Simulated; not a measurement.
## Geometry relaxation of TbZn15O16 (charge +2) (part 1 of 4)

- system: TbZn15O16 (defect cell, 32 atoms in the cell, total charge +2)
- method: DFT r2SCAN, scalar-relativistic, plane waves, PAW

The structure derives from a Materials Project entry. The run did not end well. It belongs to a series of runs on one base structure; here: Tb_Zn, charge +2, started again with the moment of the trivalent ion. Figures and captions count atoms from 1; the log counts them from 0 in places.

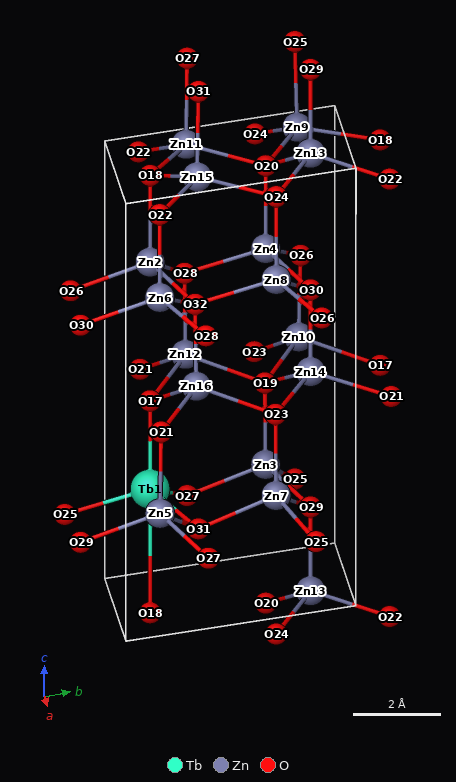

Figure 1. The input geometry (ball-and-stick view of the cell of the calculation, seen at an oblique angle; bonded neighbours outside the cell are drawn too; atoms are numbered from 1 in the order of the input).

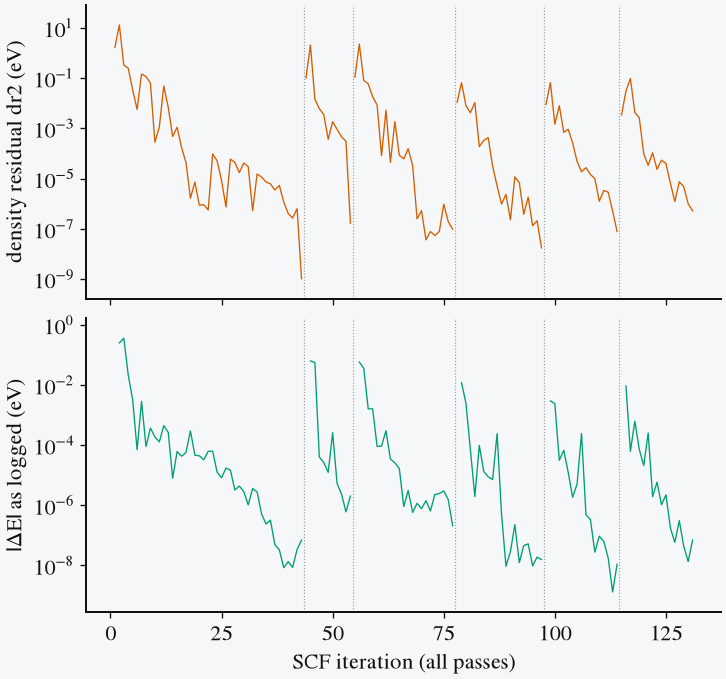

Figure 2. Convergence of the self-consistent field: density residual dr2 and size of the energy change against the SCF iteration. Dotted lines part the SCF passes that the log prints in full.

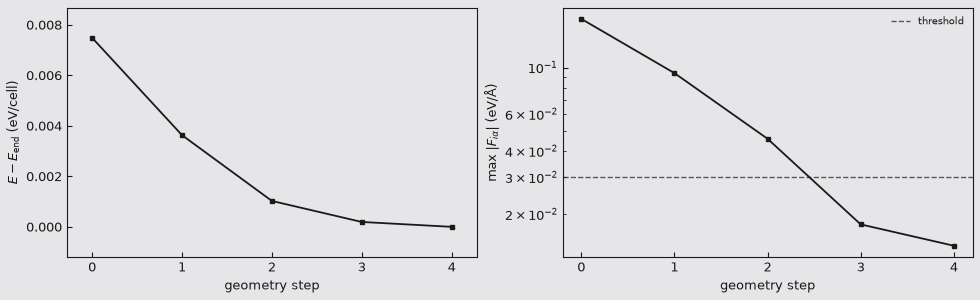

Figure 3. Progress of the relaxation, step by step (the first geometry is step 0 here and step 1 in the log).

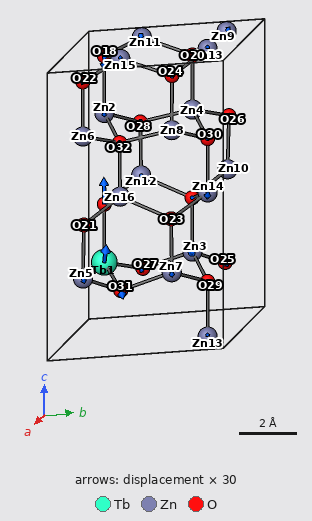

Figure 4. The starting structure with the displacements as blue arrows, magnified 30 times (ball-and-stick view of the cell of the calculation, seen slightly off an axis). The run was cut off at its time limit before it had confirmed the relaxation, so the last structure need not be the relaxed one. After 4 geometry steps the energy has fallen by 7.5 meV per cell of the calculation. The largest force component goes from 0.17 to 0.014 eV/Å. O17 moves most: 0.033 Å. Largest moves by element: O 0.033 Å, Tb 0.026 Å, Zn 0.010 Å. The lattice vectors keep their values. Among the contacts that change: Tb1–O18 2.949 → 2.992 Å, Zn2–O18 2.068 → 2.054 Å, Zn11–O27 2.046 → 2.035 Å, Zn10–O17 2.026 → 2.016 Å. (Atoms are counted from 1 in the order of the input.)

These pictures come from the run below.

### The input
```yaml
crystal:
  lattice:
    - [-3.2348782204, -5.602973434, 0.0]
    - [6.4697564408, -1.0e-10, 0.0]
    - [0.0, 0.0, 10.4245480603]
  atoms:
    - { symbol: Tb, position: [0.3333333333, 0.1666666667, 0.2385972871], spin: 6.0 }
    - { symbol: Zn, position: [0.3333333333, 0.1666666667, 0.7573733195] }
    - { symbol: Zn, position: [0.3364425631, 0.6682212815, 0.2545003998] }
    - { symbol: Zn, position: [0.3374656247, 0.6687328124, 0.7481997227] }
    - { symbol: Zn, position: [0.8317787185, 0.1635574369, 0.2545003998] }
    - { symbol: Zn, position: [0.8312671876, 0.1625343753, 0.7481997227] }
    - { symbol: Zn, position: [0.8317787185, 0.6682212815, 0.2545003998] }
    - { symbol: Zn, position: [0.8312671876, 0.6687328124, 0.7481997227] }
    - { symbol: Zn, position: [0.1608205161, 0.8216410322, -0.0121497761] }
    - { symbol: Zn, position: [0.1639382392, 0.8278764783, 0.5084269833] }
    - { symbol: Zn, position: [0.1608205161, 0.3391794839, -0.0121497761] }
    - { symbol: Zn, position: [0.1639382392, 0.3360617608, 0.5084269833] }
    - { symbol: Zn, position: [0.6666666667, 0.8333333333, -0.0002088579] }
    - { symbol: Zn, position: [0.6666666667, 0.8333333333, 0.500755531] }
    - { symbol: Zn, position: [0.6783589678, 0.3391794839, -0.0121497761] }
    - { symbol: Zn, position: [0.6721235217, 0.3360617608, 0.5084269833] }
    - { symbol: O, position: [0.3333333333, 0.1666666667, 0.4404440052] }
    - { symbol: O, position: [0.3333333333, 0.1666666667, 0.9557072422] }
    - { symbol: O, position: [0.3314374399, 0.66571872, 0.4407962713] }
    - { symbol: O, position: [0.338105423, 0.6690527115, 0.9378710051] }
    - { symbol: O, position: [0.83428128, 0.1685625601, 0.4407962713] }
    - { symbol: O, position: [0.8309472885, 0.161894577, 0.9378710051] }
    - { symbol: O, position: [0.83428128, 0.66571872, 0.4407962713] }
    - { symbol: O, position: [0.8309472885, 0.6690527115, 0.9378710051] }
    - { symbol: O, position: [0.1560516884, 0.8121033769, 0.1840507896] }
    - { symbol: O, position: [0.1681619513, 0.8363239026, 0.6950758305] }
    - { symbol: O, position: [0.1560516884, 0.3439483116, 0.1840507896] }
    - { symbol: O, position: [0.1681619513, 0.3318380487, 0.6950758305] }
    - { symbol: O, position: [0.6666666667, 0.8333333333, 0.191620516] }
    - { symbol: O, position: [0.6666666667, 0.8333333333, 0.6878772785] }
    - { symbol: O, position: [0.6878966231, 0.3439483116, 0.1840507896] }
    - { symbol: O, position: [0.6636760974, 0.3318380487, 0.6950758305] }
  host:
    lattice:
      - [3.2348782204, 0.0, 0.0]
      - [-1.6174391102, 2.801486717, 0.0]
      - [0.0, 0.0, 5.2122740301]
    atoms:
      - { symbol: Zn, position: [0.6666666667, 0.3333333333, 0.5004285609] }
      - { symbol: Zn, position: [0.3333333333, 0.6666666667, 0.0004285609] }
      - { symbol: O, position: [0.6666666667, 0.3333333333, 0.8798814391] }
      - { symbol: O, position: [0.3333333333, 0.6666666667, 0.3798814391] }
total_charge: 2
basis:
  ecutwfc: 500
  xc_grid: 3
kpoints:
  mp_grid: { grid: [3, 3, 2], shift: [0.0, 0.0, 0.5] }
hamiltonian:
  xc: r2scan
scf:
  occupations: { method: gaussian, width: 0.02 }
  lower_state_search: "off"
output:
  forces: true
  stress: false
  eigenvalues: true
  populations: true
  hubbard: { sites: [{ species: Tb, l: f }] }
  charged_corrections:
    defect_position: [0.33333333, 0.16666667, 0.25021428]
    epsilon: [[8.8357, 0.0, 0.0], [0.0, 8.8357, 0.0], [0.0, 0.0, 9.6536]]
  write_density: true
  write_potential: true
  elf: true
  volumetric_format: npy
magnetization:
  spin_polarized: true
relax:
  adjacent_minimum: "off"
  f_tol: 0.03
  max_steps: 40
checkpoint:
  read: start.run
  write: ck
  compress: false
  write_wavefunctions: false
  write_every: 100000
```

Launched with:
```bash
dft run input.yaml --threads 8 --pin off --max-ram 14336MiB --backend cpu --events-out ev --progress --plain --runs-dir out
```

### The program's output
```
Tb: projections on atomic orbitals take those of the free atom [Kr 4d10] 4f9 5s2 5p6 5d0 6s2, of charge +0.00 (hamiltonian.pseudopotentials.projection_atoms); the dataset's partial waves leave at most 4.5e-4 of an orbital's norm unspanned inside its sphere
Engine: dft, aarch64-unknown-linux-gnu
Pseudopotentials: kind: paw
Pseudopotential: Tb, paw, valence charge 19, recommended cutoff 500 eV (meta_gga), Tb.paw
Pseudopotential: Zn, paw, valence charge 12, recommended cutoff 500 eV (meta_gga), Zn.paw
Pseudopotential: O, paw, valence charge 6, recommended cutoff 500 eV (meta_gga), O.paw
Functional definition: r2SCAN
  parameter k0 = 0.174
  parameter k1 = 0.065
  parameter a1 = 4.9479
  exchange = r2scan_x(k0 = k0, k1 = k1, a1 = a1)
  correlation = r2scan_c
Crystal: 32 atoms, lattice volume = 377.889 Å³
Basis set: ecut = 500 eV, 9573 PW (Γ), exchange–correlation on 144×144×240 points (27 copies of the dense FFT grid, shifted against one another)
Bands: 182, of which v1, the nominal top of the filled ones, is band 147 counted from 1 (146 counted from 0)
Symmetry: 1 space group operations
k-points: 9 of 18 (time reversal used)
Non-local potential: Tb, projectors of the file, l = 0: 3, l = 1: 2, l = 2: 2, l = 3: 3
Non-local potential: Zn, projectors of the file, l = 0: 2, l = 1: 2, l = 2: 3, l = 3: 1
Non-local potential: O, projectors of the file, l = 0: 2, l = 1: 2, l = 2: 1
PAW form: soft (Blöchl's): semilocal exchange-correlation on the pseudo side does not see the compensation charge
PAW frozen core: Tb, regenerated for the run's functional (the file was generated under x = pbe(κ = 0.804, μ = 0.2195149727645171), c = pbe(β = 0.06672455060314922))
PAW frozen core: Zn, regenerated for the run's functional (the file was generated under x = pbe(κ = 0.804, μ = 0.2195149727645171), c = pbe(β = 0.06672455060314922))
PAW frozen core: O, regenerated for the run's functional (the file was generated under x = pbe(κ = 0.804, μ = 0.2195149727645171), c = pbe(β = 0.06672455060314922))
PAW one-centre angular grid: Tb, 2702 points (default); XC on 160 Gauss nodes
PAW one-centre angular grid: Zn, 590 points (default); XC on 261 of its mesh's 2673 points in the sphere
PAW one-centre angular grid: O, 302 points (default); XC on 160 Gauss nodes
Initial density: read from a saved state, or passed on in memory by an earlier SCF of this step, an earlier step, the calling program or the single point that the run made first
Stability of the state it starts from, as read at its close in the collinear treatment: could not be told (lowest Ritz value 0.054 of the free energy's curvature over one without interaction, by its minimisation under no symmetry); nothing settles its magnetic order
Starting moments: Σ|m| = 6 μB on 1 of 32 sites; this step starts from the density that it was given
Initial wavefunctions: pseudopotential atomic-orbital guess
Functional: x = r2scan, c = r2scan; τ floored in thin density (d = 2e-4 eV/Å³)
iter 1 solved again at ethr=5.51e-4 eV; its pass at ethr=3.10e-3 eV (dr2=1.62e0 eV) is discarded
```

The r2SCAN relaxation behind this (32 atoms in its input) was stopped at its time limit after 10 min of wall time on 8 threads of Arm Neoverse V2, with a peak memory of 4.1 GiB. The machine was shared with other jobs. The program was a development build.
